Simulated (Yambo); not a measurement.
System: zincblende BP, space group F-43m, 2 atoms in the primitive cell; cubic a = 4.538 Å. Starting point: PBEsol, PseudoDojo 0.4.1 SR PBEsol standard, no spin polarisation, no spin-orbit coupling, 4×4×4 k mesh, 1034 eV cutoff, fixed occupations (Yambo). Many-body step: HF with cutoff of exchange and Vxc 76 Ry.

In PBEsol the smallest gap over these k points is 1.23 eV, with direct gaps of 3.36 eV at Γ, 5.37 eV at X and 5.48 eV at L.

What does HF give?

Over the k points that were corrected, the smallest gap goes from 1.23 eV in PBEsol (Γ to X) to 7.61 eV in HF (Γ to X), a change of +6.38 eV (+516 %). Counted from the valence top, the lowest empty level moves by +6.74 eV at Γ, +6.38 eV at X and +7.06 eV at L; over the 8 points that were corrected the shifts run from +6.38 to +7.34 eV: a spread of 0.96 eV on a mean of 6.84 eV, so one scissor shift doesn't describe this level. The top filled level also moves against the valence top, by −1.75 eV at W. Down to 7.7 eV under the top, the filled levels drop by about 0.38 eV more for each eV of depth, so the valence band is stretched by about 38 %.

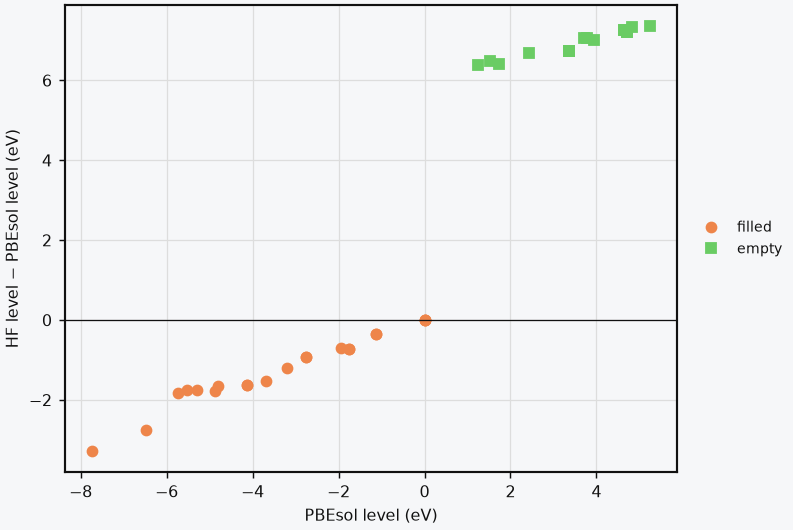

Change of each level from PBEsol to HF against its PBEsol energy, both sets counted from their own valence top. Levels over 8 eV under the top or 5 eV above the conduction bottom aren't drawn.

| k point | PBEsol direct gap (eV) | HF direct gap (eV) |
| --- | --- | --- |
| Γ | 3.36 | 10.11 |
| X | 5.37 | 13.37 |
| L | 5.48 | 13.28 |

Hartree-Fock has no screening and overstates gaps by far. The k mesh is coarse (spacing up to 0.60 Å⁻¹), so the values aren't converged. This k mesh misses the band edges, so its gaps are larger than the crystal's.

Cost: the Yambo run behind this (2 atoms in its input) needed 1.9 s of wall time on one thread of Intel Xeon 6975P-C (Granite Rapids). The host was shared with other jobs, which can slow a run. The ground-state run before it isn't counted.
